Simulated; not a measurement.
A series of calculations on Si$_{2}$Ni

### Relaxation

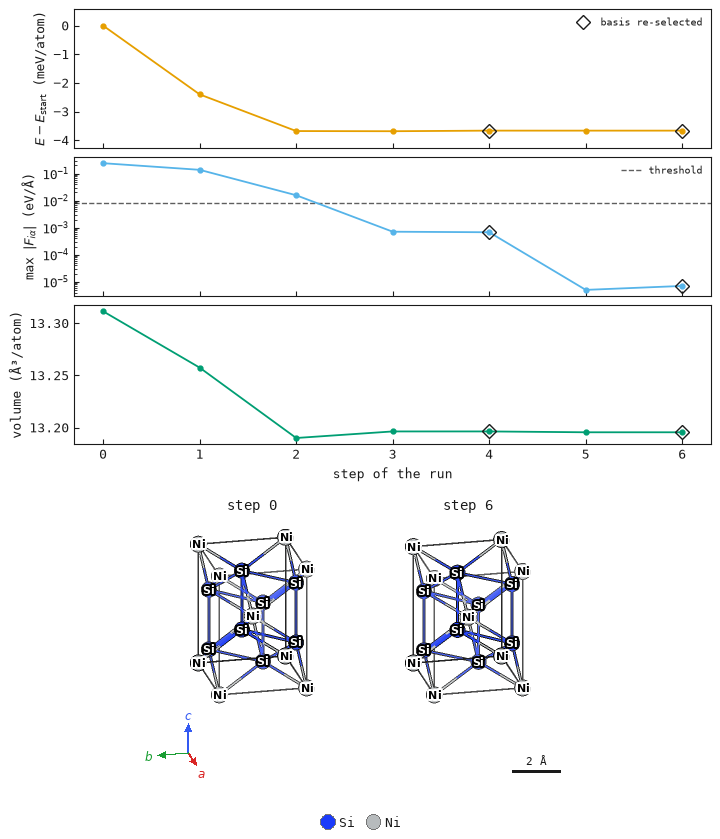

First and last geometry of a relaxation of solid Si₂Ni (set up in Immm), with the history of the run. Style: ball-and-stick. Shown: the cell of the calculation, from a free direction.

Case: uniaxial strain along a of +4.0 %; b, c and atoms relaxed.

These are results of an electronic-structure code, DFT PBEsol, scalar-relativistic, plane waves, PAW, not measurements. Settings: plane-wave cutoff 420 eV; k-point mesh 10 × 10 × 8; occupations gaussian; smearing width 0.1 eV; no spin polarisation; cell relaxed at fixed a, angles; force threshold 0.008 eV/Å; at most 40 steps.

Read the history and describe the run.

It converged. The energy falls by 3.7 meV per atom in 4 accepted moves (6 points after the start). The largest force component goes from 0.24 to under 0.0001 eV/Å. The pressure goes from −2.78 to −1.65 GPa. At 2 points the geometry stayed and the basis and grid were re-selected for the new cell (energy shift of less than 0.05 meV per atom at most each time). The largest moves relative to the cell, 0.012 Å, are those of Si atoms. Ni stays in place. Cell: a unchanged at 3.965 Å, b 3.774 → 3.815 Å (+1.1 %), c 5.337 → 5.234 Å (−1.9 %). Volume −0.9 %. Near-neighbour distances that change, for instance: Si–Si 2.648 → 2.572 Å, Si–Si 2.690 → 2.662 Å, Ni–Si 2.384 → 2.363 Å, Si–Si 2.737 → 2.751 Å. The space group stays Immm (No. 71). Cost: 3.4 min on 1 thread of Intel(R) Xeon(R) Platinum 8375C CPU @ 2.90GHz (Ice Lake) (shared host), peak memory 0.66 GiB.

| step | E − E(0), meV/atom | largest force component, eV/Å | pressure, GPa | volume, Å³/atom | note |
| --- | --- | --- | --- | --- | --- |
| 0 | 0.00 | 0.2418 | -2.78 | 13.311 |  |
| 1 | -2.40 | 0.1375 | -2.26 | 13.257 |  |
| 2 | -3.68 | 0.0158 | -1.59 | 13.190 |  |
| 3 | -3.69 | 0.0007 | -1.66 | 13.196 |  |
| 4 | -3.67 | 0.0007 | -1.66 | 13.196 | same geometry, new basis |
| 5 | -3.67 | 0.0000 | -1.65 | 13.196 |  |
| 6 | -3.67 | 0.0000 | -1.65 | 13.196 | same geometry, new basis |

### Relaxation

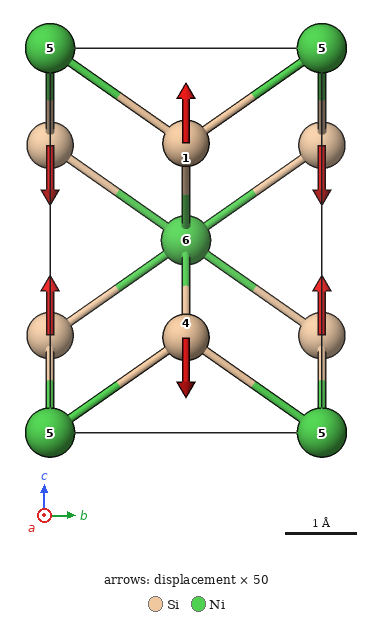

A relaxation of crystalline Si$_{2}$Ni (set up in Immm). The starting structure is drawn; red arrows show the displacements (the part carried along by the change of the cell is left out), 50 times their true length.

A ball-and-stick model of the cell of the calculation, seen along the a axis.

Case: uniaxial strain along a of -4.0 %; b, c and atoms relaxed.

Method: DFT PBEsol, scalar-relativistic, plane waves, PAW. (plane-wave cutoff 420 eV; k-point mesh 10 × 10 × 8; occupations gaussian; smearing width 0.1 eV; no spin polarisation; cell relaxed at fixed a, angles; force threshold 0.008 eV/Å; at most 40 steps)

> Atoms of which element are displaced furthest, and by how much?

Silicon: up to 0.017 Å, against 0.000 Å for nickel.

> Describe the change and its energy.

The largest moves relative to the cell, 0.017 Å, are those of Si atoms. Ni stays in place. Cell: a unchanged at 3.660 Å, b 3.850 → 3.806 Å (−1.1 %), c 5.445 → 5.550 Å (+1.9 %). Volume +0.8 %. Near-neighbour distances that change, for instance: Ni–Si 2.288 → 2.315 Å, Ni–Si 2.351 → 2.338 Å. The space group stays Immm (No. 71). Over 5 accepted moves (7 points after the start) the energy falls by 4.0 meV per atom. Largest force component: 0.26 eV/Å at the start, under 0.0001 eV/Å at the end. Pressure: 3.64 GPa at the start and 2.18 GPa at the end. The SCF was repeated twice at an unchanged geometry on a basis and grid sized afresh for the cell, which shifted the energy by 0.1 meV per atom at most.

### Series

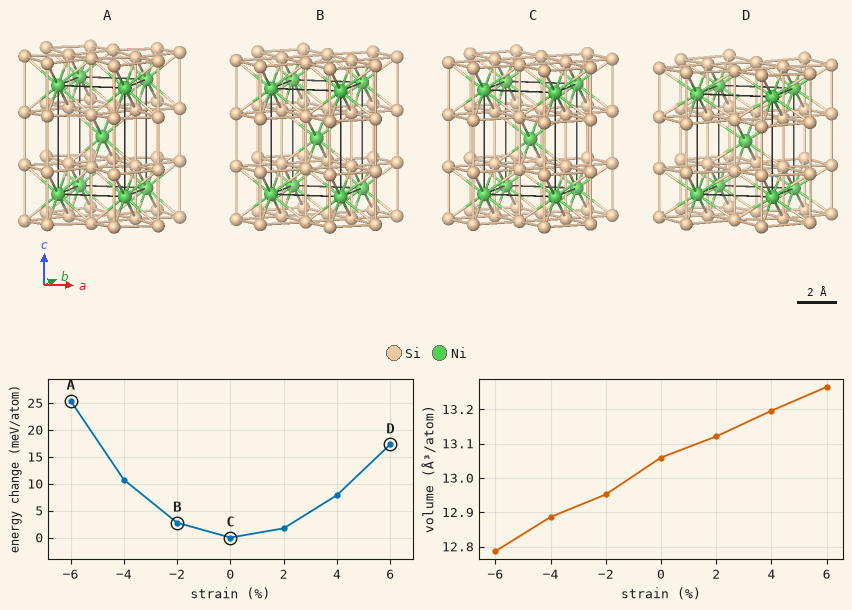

Members of a series of calculations on solid Si2Ni (set up in Fm-3m), marked on the first curve. The picture is a ball-and-stick view of the cell of the calculation, seen slightly off an axis.

The calculation used DFT PBEsol, scalar-relativistic, plane waves, PAW. Settings: plane-wave cutoff 420 eV; k-point mesh 10 × 10 × 8; occupations gaussian; smearing width 0.1 eV; no spin polarisation.

### Which kind of strain is it, and how does the structure respond?

Uniaxial strain along a; b, c and atoms relaxed. A (strain −6.0 %): energy change 25.4 meV/atom, volume 12.79 Å³ per atom. B (strain −2.0 %): energy change 2.8 meV/atom, volume 12.95 Å³ per atom. C (strain 0.0 %): energy change 0.0 meV/atom, volume 13.06 Å³ per atom. D (strain 6.0 %): energy change 17.3 meV/atom, volume 13.26 Å³ per atom. The rest compares A with D. Cell: a 3.584 → 4.041 Å (+12.8 %), b 3.808 → 3.802 Å (−0.2 %), c 5.622 → 5.181 Å (−7.8 %). Volume +3.7 %. Among the bonded contacts that change: Si–Si 2.906 → 2.522 Å, Si–Si 2.616 → 2.775 Å, Ni–Si 2.307 → 2.382 Å.
